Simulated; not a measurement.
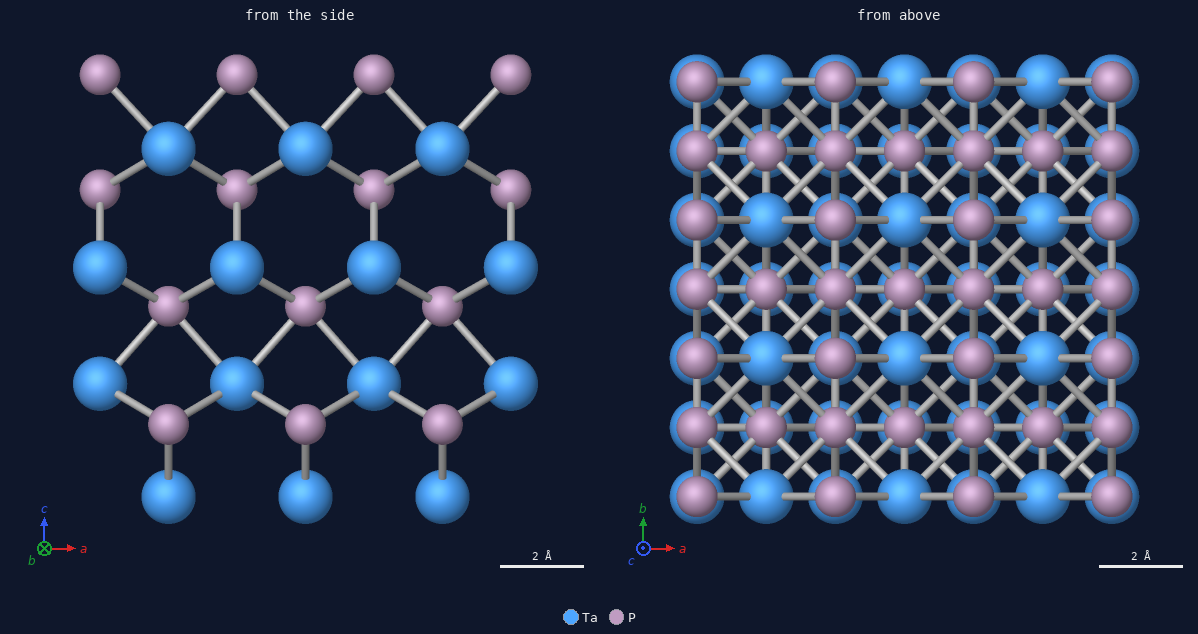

A ball-and-stick picture of a periodic slab, seen from the side and from above. The surface normal points up in side views; the vacuum is left out. 3×3 cells are drawn in the plane, with atoms at the edges repeated.

The cell holds 4 Ta, 4 P. The slab was cut from bulk TaP (I4_1md).

### How is each face terminated?

The top face ends in P, the bottom face in Ta. The faces differ, so the slab can carry a dipole.

### What is the slab's thickness, atom centre to atom centre?

About 10 Å from the lowest to the highest atom.

### What is the stacking of atomic planes, top to bottom?

Eight planes: P / Ta / P / Ta / P / Ta / P / Ta.

### What facet is shown?

(0 0 1).

Level of theory and settings: DFT PBE, scalar-relativistic, plane waves, PAW, plane waves to 420 eV, the zone sampled with 10×10×1 points, Gaussian smearing of 0.1 eV, no spin polarisation.

### State the work functions.

5.62 eV at the top and 4.01 eV at the bottom.

The starting point was a structure listed in the Materials Project, from which, or from its relaxed cell, a slab was cut. The atoms were relaxed in a fixed cell with the program, DFT PBE, scalar-relativistic, plane waves, PAW.

Run time: the PBE relaxation behind this (8 atoms in its input) took 2.4 min of wall time on 2 threads of Arm Neoverse V1, with a peak memory of 0.68 GiB. Command: `dft run input.yaml --threads 2 --pin off --max-ram 5632MiB --backend cpu --events-out ev --progress --plain --runs-dir out`. The host was shared, so the time is rough. The program was a development build.
